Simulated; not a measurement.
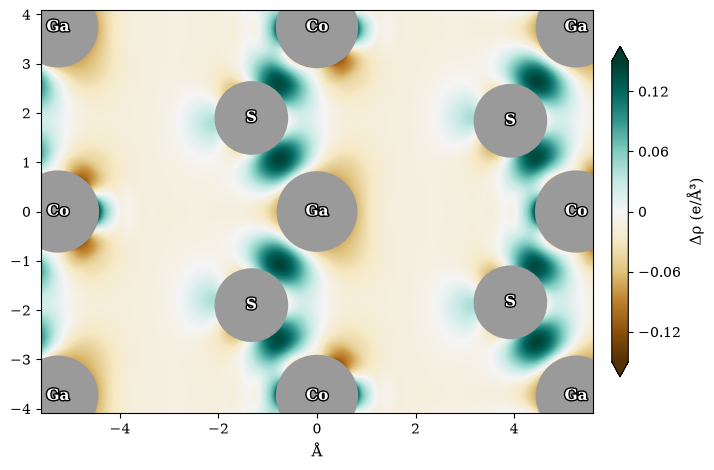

Figure 1: Ga₂CoS₄. Bonding charge density, ρ(crystal) − Σ ρ(neutral atoms): a map on the (11̄0) plane of the conventional cell, with grey discs over the atomic cores. Cores are masked to 0.8 Å (Ga), 0.8 Å (Co) and 0.7 Å (S).

Space group I-4; spin-polarised. Net moment 3.0 μB in the 7-atom cell of the calculation; not all magnetic orders were tried. The cell comes from a database of computed structures, not from a measurement.

All numbers below come from an electronic-structure code, DFT PBE, scalar-relativistic, plane waves, PAW.

The plotted fields are those of the smooth pseudo-waves, so they aren't physical inside the PAW spheres.

Input

```
crystal:
  lattice:
    - [5.291988, 0.0, 0.0]
    - [0.0, 5.291988, 0.0]
    - [-2.645994, -2.645994, 5.256855]
  atoms:
    - { symbol: Ga, position: [0.5, 0.5, 0.0] }
    - { symbol: Ga, position: [0.75, 0.25, 0.5] }
    - { symbol: Co, position: [0.0, 0.0, 0.0], spin: 3.0 }
    - { symbol: S, position: [0.621337, 0.11366, 0.746468] }
    - { symbol: S, position: [0.88634, 0.874869, 0.253532] }
    - { symbol: S, position: [0.367192, 0.378663, 0.253532] }
    - { symbol: S, position: [0.125131, 0.632808, 0.746468] }
magnetization:
  spin_polarized: true
basis:
  ecutwfc: 420
  fft_grid_basis: typed
kpoints:
  mp_grid: { grid: [6, 6, 6] }
hamiltonian:
  xc: pbe
  pseudopotentials: { kind: paw }
scf:
  occupations: { method: gaussian, width: 0.05 }
output:
  forces: true
  stress: true
  eigenvalues: true
  bader: true
  write_density: true
  volumetric_format: npy
  populations: true
  elf: true
```

Run with:

```sh
dft run input.yaml --threads 2 --pin off --max-ram 4096MiB --backend cpu --events-out ev --progress --plain --runs-dir out
```

The picture shows the conventional cell (a = 5.29 Å, b = 5.29 Å, c = 10.51 Å, α = 90.00°, β = 90.00°, γ = 90.00°).

### Describe the bonding charge.

Co–S (2.27 Å): Δρ is +0.1 e/Å³ at the midpoint.
Ga–S (2.31 Å): Δρ is +0.13 e/Å³ at the midpoint, with a peak of 0.15 e/Å³ 1.0 Å from S: bond charge of a polar bond.
Over the whole cell, outside the masked cores, the largest gain, 0.15 e/Å³, lies 1.0 Å from a sulfur nucleus and 1.3 Å from a gallium one, and the largest loss lies at the edge of the masked core of Co.
In all about 0.25 e an atom is rearranged against the free atoms.
Bader charges: Ga +1.19, Co +0.81 and S −0.80 e.

### Does the calculation give a gap?

It is gapped, with a Kohn–Sham gap of 0.57 eV at the computed k-points.

The run took 2.1 min on 2 threads of Arm Neoverse N1, on a shared host, peak memory 0.6 GiB.
